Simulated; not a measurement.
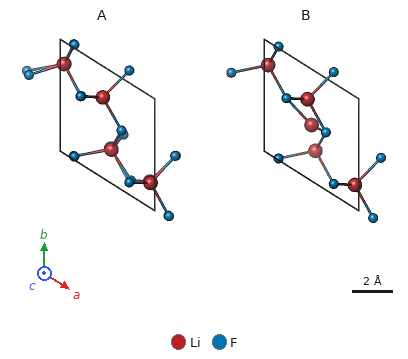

Two geometries of a defect cell of composition Li7F8 (cell charge −1) (started half-way along a vacancy jump, in the symmetry of that start), drawn at one scale. One is the start of a relaxation, the other its converged end. The picture is a ball-and-stick view of the cell of the calculation (origin shifted), seen along the c axis.

Method: DFT PBE, scalar-relativistic, plane waves, PAW. Settings: plane-wave cutoff 420 eV; k-point mesh 4 × 4 × 4; occupations gaussian; smearing width 0.05 eV; no spin polarisation; atoms relaxed in a fixed cell; force threshold 0.02 eV/Å; at most 60 steps.

Which of the two is the end point?

Structure A is the relaxed one. The atom that moves furthest is a Li atom (1.43 Å roughly along [1 −3 1]). Largest moves by element: Li 1.43 Å, F 0.22 Å. The cell stays as it was. Near-neighbour distances that change, for instance: F–Li 3.251 → 1.832 Å, F–Li 1.997 → 3.079 Å, F–Li 1.124 → 1.832 Å, F–Li 2.479 → 1.912 Å. New near contacts form: F–Li (2.48 → 1.91 Å), F–Li (2.48 → 1.93 Å), F–Li (3.25 → 1.83 Å). Near contacts open: F–Li (2.00 → 3.08 Å). Bond angles that change, for instance: Li–F–Li 124.0° → 116.0°, F–Li–F 107.1° → 114.8°, Li–F–Li 124.0° → 116.7°. After 10 accepted moves (11 points after the start) the energy has fallen by 5.487 eV per cell of the calculation. Largest force component: 17 eV/Å at the start, 0.017 eV/Å at the end. 1 step only repeated the SCF at the same geometry.

Limits of the set-up: the periodic images lie only 5.8 Å apart, so the values are limited by the cell's size; the cell is charged, on a uniform background, and energies carry no finite-size correction.

The PBE relaxation behind this (15 atoms in its input) needed 1.8 min on 4 threads of Arm Neoverse V1, with a peak memory of 0.62 GiB. Launch command: `dft run input.yaml --threads 4 --pin off --max-ram 9216MiB --backend cpu --events-out ev --progress --plain --runs-dir out`. The host was shared with other jobs. The program was a development build.
